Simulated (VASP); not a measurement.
System: TiS$_{3}$, space group P2_1/m, 8 atoms in the cell; a = 4.95 Å, b = 3.38 Å, c = 8.75 Å, α = 90.00°, β = 97.62°, γ = 90.00°. A Hubbard U on Ti d is varied. VASP; LDA, VASP PAW LDA potentials, release 64 (Ti_sv, S), no spin polarisation, no spin-orbit coupling, 5×6×3 k mesh, 520 eV cutoff, Fermi-Dirac smearing of 0.05 eV.

**How will the gap change from U = 0 to 8 eV?**

The gap goes from 0.20 eV at U = 0 eV to 0.75 eV at U = 8 eV. For each eV of U it grows by 0.08 eV at first and by 0.01 eV at the end.

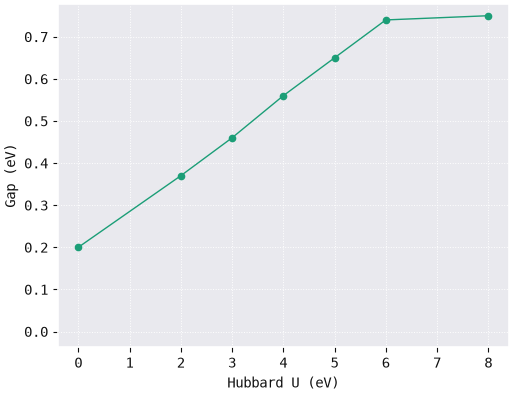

Band gap on the k mesh against U.

```csv
U (eV),gap (eV)
0,0.20
2,0.37
3,0.46
4,0.56
5,0.65
6,0.74
8,0.75
```

An odd mesh through Γ misses points on the zone boundary, where band edges often lie. LDA, GGA and most meta-GGA functionals understate gaps. The size of a U depends on the program's projectors, so values don't carry over to other programs.

Wall times with 8 atoms in the input: LDA+U single point (6 runs), 3.4 to 4 min each; LDA single point, 3.9 min. They ran on one MPI rank of Intel Xeon 6975P-C (Granite Rapids). The times give a sense of scale, and aren't a controlled comparison. The hosts were shared with other jobs, which can slow a run.
